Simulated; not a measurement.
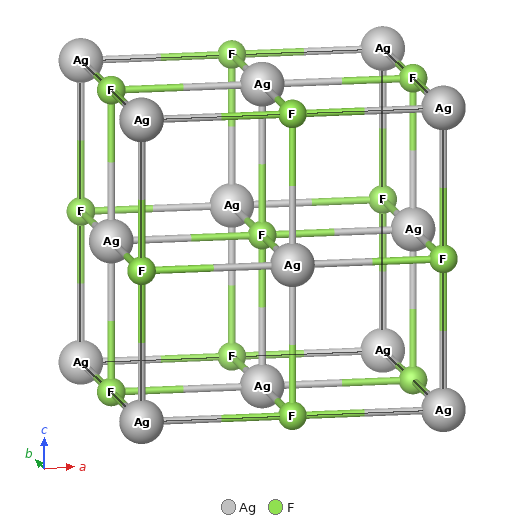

The figure gives a ball-and-stick picture of the atoms, viewed slightly off an axis. The box is the conventional unit cell; atoms on or close to its faces, edges and corners are drawn wherever they repeat.

Lattice parameters: a = 5.411 Å, b = 5.411 Å, c = 5.411 Å, α = 90.00°, β = 90.00°, γ = 90.00°.

> What composition does the cell have?

AgF. The cell holds 4 Ag, 4 F, counting shared atoms by their share.

> What is the Hermann-Mauguin symbol of the space group?

Fm-3m (No. 225), with Ag on 4a and F on 4b.

> Which known structure type is this?

Rock salt (NaCl type).

> In how many dimensions do the bonds extend?

The bonds build a three-dimensional framework.

The structure comes from a structure as deposited in the Crystallography Open Database. Earlier steps of the study may have refined or changed the cell and positions. A calculation with the program used it as input.

At this level of theory the cell isn't at rest (stretched, at -7 GPa), so its distances can differ from those at equilibrium, the more so the softer the solid.

Timing: the PBE single point behind this (2 atoms in its input) needed 2.5 s (wall time) on one thread (processor not recorded). Launch command: `dft run input.yaml --threads 1 --pin off --max-ram 1331MiB --backend cpu --events-out ev --progress --plain --runs-dir out`. The program was a development build.
